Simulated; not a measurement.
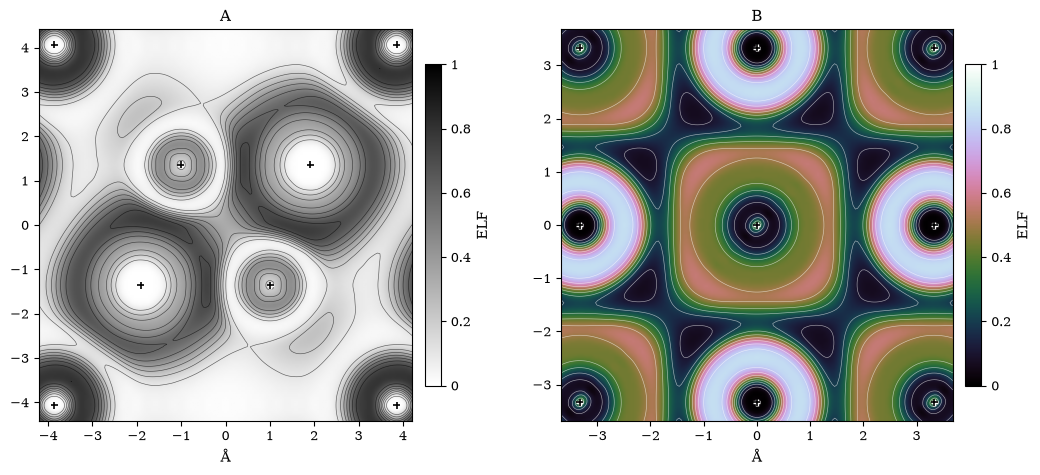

The ELF of 2 systems, each on a plane through atoms (crosses mark nuclei in the plane).

Method: Kohn-Sham DFT of a periodic cell, PBE, built-in PAW.

System 1: LaBi, the (100) plane of the conventional cell. Space group Fm-3m.

```
CELL_PARAMETERS angstrom
6.66107 0.00000 0.00000
0.00000 6.66107 0.00000
0.00000 0.00000 6.66107
ATOMIC_POSITIONS crystal
Bi 0.50000 0.00000 0.00000
Bi 0.00000 0.50000 0.00000
Bi 0.00000 0.00000 0.50000
Bi 0.50000 0.50000 0.50000
La 0.00000 0.00000 0.00000
La 0.50000 0.50000 0.00000
La 0.50000 0.00000 0.50000
La 0.00000 0.50000 0.50000
```

System 2: EuMg2Sb2, the (110) plane of the conventional cell. Space group P-3m1; no Hubbard U on the f states and no spin–orbit coupling; spin-polarised.

```
CELL_PARAMETERS angstrom
4.69500 0.00000 0.00000
-2.34750 4.06599 0.00000
0.00000 0.00000 7.72400
ATOMIC_POSITIONS crystal
Eu 0.00000 0.00000 0.00000
Sb 0.33333 0.66667 0.25290
Sb 0.66667 0.33333 0.74710
Mg 0.66667 0.33333 0.36920
Mg 0.33333 0.66667 0.63080
```

Which map belongs to which system?

Panel A is system 2, EuMg2Sb2: the plane holds Eu, Sb and Mg. Mg–Sb (2.86 Å): the ELF peaks at about 0.75 in the valence shell of Sb, 1.5 Å from its nucleus, and is about 0.75 at the midpoint. Panel B is system 1, LaBi: the plane holds Bi and La. La–Bi (3.33 Å): the ELF peaks at about 0.50 in the valence shell of Bi, 1.4 Å from its nucleus, and drops to about 0.20 between the two atoms: no shared electron pair shows on this line.

Wall time of the runs: PBE cell relaxation (2 atoms), 5.4 s on 2 threads of Arm Neoverse V2; PBE single point (5 atoms), 24 s on 2 threads of Arm Neoverse V1. Launch command: `dft run input.yaml --threads 2 --pin off --max-ram 5632MiB --backend cpu --events-out ev --progress --plain --runs-dir out`. The times give a sense of scale, and aren't a controlled comparison. The hosts were shared, and the program was a development build.
